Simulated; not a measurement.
# Calculations on ZrS₃

Part 1: Relaxation

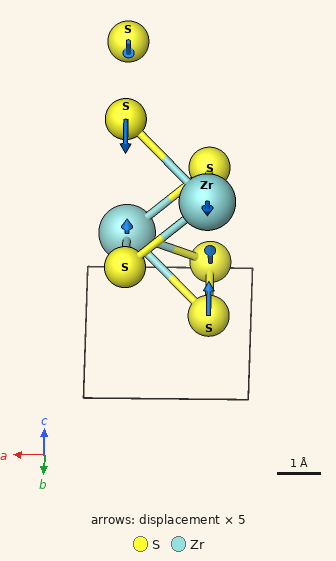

This is a relaxation of a slab of composition ZrS3. The starting structure is drawn; blue arrows show the displacements, magnified 5 times.

The picture is a ball-and-stick view of the cell of the calculation, outlined in the plane, without the vacuum, seen from a free direction.

Case: biaxial strain +0.070, atoms relaxed.

Method: DFT PBE+D3(BJ), scalar-relativistic, plane waves, PAW. (plane-wave cutoff 420 eV; k-point mesh 8 × 6 × 1; occupations gaussian; smearing width 0.02 eV; no spin polarisation; atoms relaxed in a fixed cell; force threshold 0.01 eV/Å; at most 40 steps)

Describe the change and its energy.

Answer. Over 4 accepted moves (5 points after the start) the energy falls by 0.467 eV per cell of the calculation. The largest force component goes from 1.8 to 0.0097 eV/Å. 1 step only repeated the SCF at the same geometry. The largest moves relative to the layer's centre, 0.17 Å, are those of S atoms. By element the largest moves are S 0.17 Å, Zr 0.08 Å. The cell doesn't change. Among the contacts that change: S–S 2.233 → 2.079 Å, S–Zr 2.727 → 2.660 Å, S–Zr 2.690 → 2.635 Å, S–Zr 2.870 → 2.845 Å. Among the angles between lasting bonds that change: Zr–S–Zr 143.9° → 147.1°, Zr–S–Zr 90.2° → 93.1°, Zr–S–Zr 91.8° → 94.3°.

Part 2: Relaxation

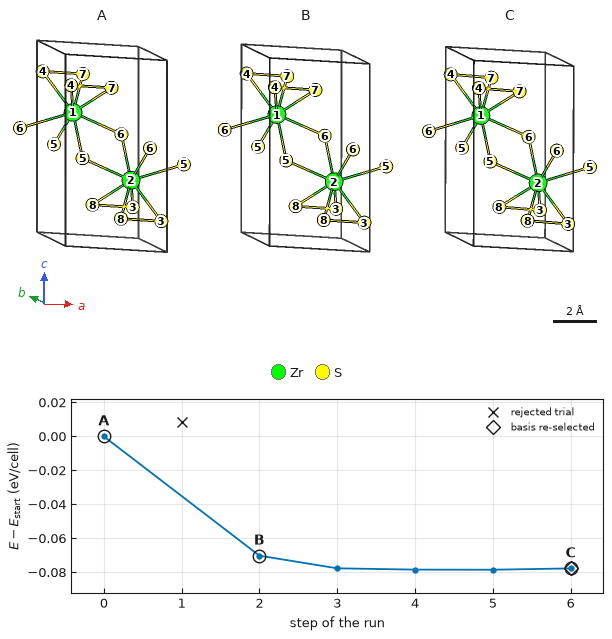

Frames of a relaxation of crystalline ZrS3 (set up in P2_1/m), marked on the history of the run. The picture is a ball-and-stick view of the cell of the calculation, seen slightly off an axis.

Method: DFT PBE+D3(BJ), scalar-relativistic, plane waves, PAW. Set-up: plane-wave cutoff 420 eV; k-point mesh 6 × 8 × 4; occupations gaussian; smearing width 0.02 eV; no spin polarisation; cell and atoms relaxed; force threshold 0.005 eV/Å; at most 80 steps.

What happens along the run?

After 4 accepted moves (6 points after the start) the energy has fallen by 77.7 meV per cell of the calculation. Largest force component: 0.39 eV/Å at the start, 0.0019 eV/Å at the end. Pressure: −1.74 GPa at the start and 0.00 GPa at the end. The line search rejected the trial step at point 1 of the run, counted from 0. The SCF was repeated once at an unchanged geometry on a basis and grid sized afresh for the cell, which shifted the energy by 0.8 meV per cell of the calculation at most. The largest moves relative to the cell, 0.11 Å, are those of S3 and S4. S3 goes along [1 0 −2]. Largest moves by element: S 0.11 Å, Zr 0.04 Å. Cell: a 5.178 → 5.086 Å (−1.8 %), b 3.652 → 3.609 Å (−1.2 %), c 9.198 → 8.900 Å (−3.2 %), β 97.4° → 97.0°. Volume −6.0 %. Near-neighbour distances that change, for instance: Zr1–S6 2.742 → 2.691 Å, S3–S8 2.060 → 2.084 Å, Zr1–S7 2.619 → 2.599 Å, Zr1–S4 2.619 → 2.610 Å. Energy changes below include the shifts from bases selected anew. From step 0 to 2: S atoms move most (0.06 Å), volume −4.5 %, energy −70.2 meV per cell of the calculation. From step 2 to 6: S atoms move most (0.06 Å), volume −1.6 %, energy −7.5 meV per cell of the calculation.

Part 3: A change

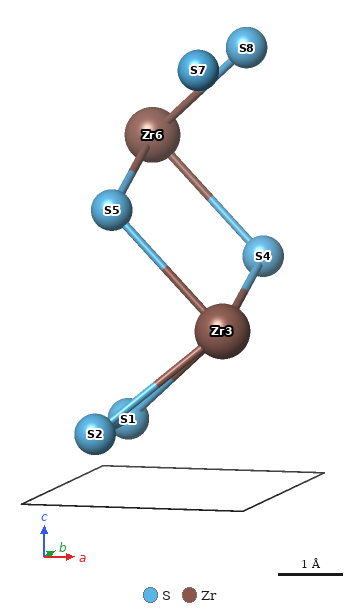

The starting point is a slab of composition ZrS3 (cut from the P2_1/m phase). A ball-and-stick model of the cell of the calculation, outlined in the plane, without the vacuum, seen slightly off an axis.

These are results of DFT PBE+D3(BJ), scalar-relativistic, plane waves, PAW, not measurements. Set-up: plane-wave cutoff 420 eV; k-point mesh 8 × 6 × 1; occupations gaussian; smearing width 0.02 eV; no spin polarisation.

The variant: The sheet is strained in its plane (biaxially) by +4.0 %. The atoms are relaxed.

What is the effect?

Answer. Energy change: +26.9 meV per atom. In the plane the drawn cell goes a 3.610 → 3.755 Å (+4.0 %), b 5.101 → 5.305 Å (+4.0 %). The largest moves relative to the cell and the layer's centre, 0.097 Å, are those of S1, S2, S7 and S8. S8 goes at 26° to the normal (−c side). By element the largest moves are S 0.097 Å, Zr 0.048 Å. Some distances before and after: S–Zr 2.701 → 2.782 Å, S–Zr 2.607 → 2.619 to 2.637 Å, S–S 2.087 → 2.082 Å. The space group stays Pmmn (No. 59).

Drawn alike, the variant:

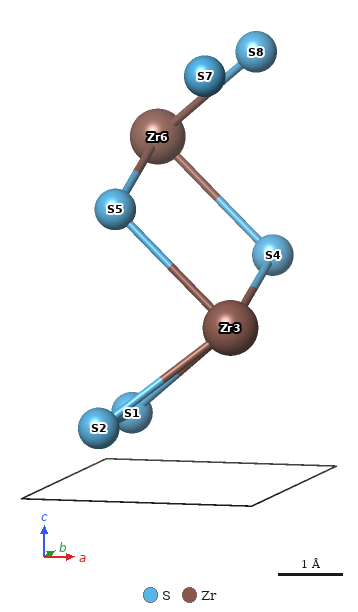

Part 4: Series

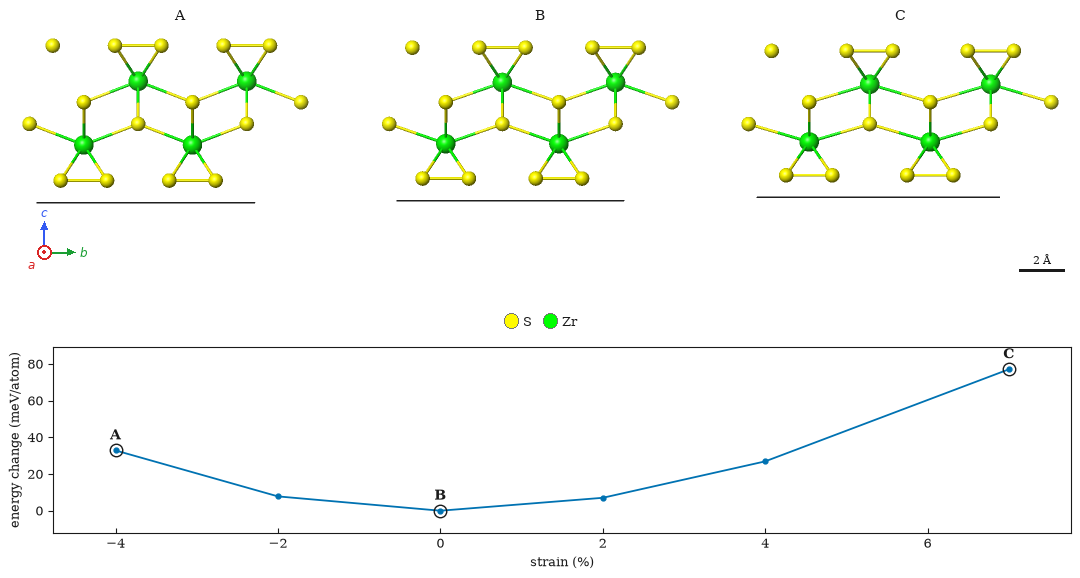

Members of a series of calculations on a slab of composition ZrS3 (cut from the P2_1/m phase), marked on the first curve. Style: ball-and-stick. Shown: the 2 × 2 repeat of the cell, outlined in the plane, without the vacuum, along the a axis.

Method: DFT PBE+D3(BJ), scalar-relativistic, plane waves, PAW. (plane-wave cutoff 420 eV; k-point mesh 8 × 6 × 1; occupations gaussian; smearing width 0.02 eV; no spin polarisation)

### Describe the series.

A sheet under strain in its plane, biaxially. A (strain −4.0 %): energy change 32.9 meV/atom. B (strain 0.0 %): energy change 0.0 meV/atom. C (strain 7.0 %): energy change 77.1 meV/atom. The rest compares A with C. In the plane the drawn cell goes a 6.932 → 7.726 Å (+11.5 %), b 9.794 → 10.916 Å (+11.5 %). Among the bonded contacts that change: S–Zr 2.625 → 2.845 Å, S–Zr 2.586 → 2.635 to 2.660 Å, S–S 2.090 → 2.079 Å.

Wall times with 8 atoms in the input, where recorded: PBE+D3(BJ) relaxation (5 runs), 59 to 90 s each; PBE+D3(BJ) cell relaxation (2 runs), 87 s to 1.7 min each. They ran on 2 threads of Arm Neoverse V2 or Intel Xeon 6975P-C (Granite Rapids). Launch command: `dft run input.yaml --threads 2 --pin off --max-ram 5120MiB --backend cpu --events-out ev --progress --plain --runs-dir out`. This isn't a like-for-like benchmark. The hosts were shared, and the program was a development build.
